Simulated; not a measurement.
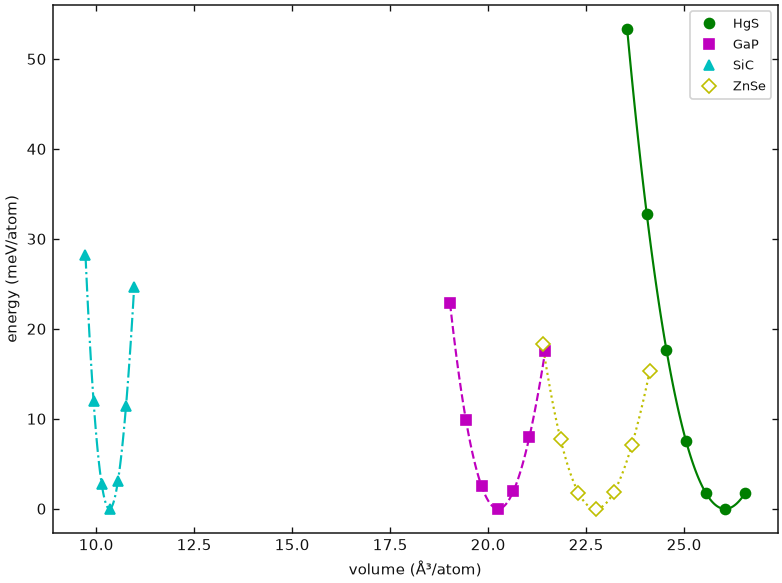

The picture above shows the energy against volume, with one curve for each compound, for GaP, HgS, SiC and ZnSe (all in space group F-43m (No. 216)).

Computed with an electronic-structure code: all-electron LAPW DFT, no spin polarisation; energies at scaled volumes of the given cell, shape and fractions fixed, counted from the fit's minimum, third-order Birch-Murnaghan fit. Level: r2SCAN.

- occupations: Fermi–Dirac
- smearing width: 0.05 eV
- potentials: all electron LAPW, scalar relativistic

Settings that differ: HgS: k mesh 8×8×8; GaP: k mesh 8×8×8; SiC: k mesh 10×10×10; ZnSe: k mesh 8×8×8.

The numbers behind the figure:

HgS:
```csv
volume (Å³/atom),energy (meV/atom)
23.54,53.35
24.05,32.77
24.55,17.70
25.05,7.54
25.55,1.80
26.05,0.00
26.55,1.73
```

GaP:
```csv
volume (Å³/atom),energy (meV/atom)
19.03,22.87
19.43,9.91
19.84,2.48
20.24,0.00
20.65,1.99
21.05,7.97
21.45,17.54
```

SiC:
```csv
volume (Å³/atom),energy (meV/atom)
9.73,28.20
9.93,11.93
10.14,2.75
10.35,0.00
10.55,3.09
10.76,11.47
10.97,24.64
```

ZnSe:
```csv
volume (Å³/atom),energy (meV/atom)
21.39,18.28
21.85,7.74
22.30,1.80
22.76,0.01
23.21,1.90
23.67,7.13
24.12,15.33
```

Note: spin-orbit coupling left out, heavy elements (HgS).

Cost: 4 timed runs behind this (r2SCAN equation of state; inputs of 2 atoms) took 70 s to 3.8 min of wall time each, on one thread of various Arm Neoverse and Intel Xeon processors. The hosts were shared with other jobs. The program was a development build.
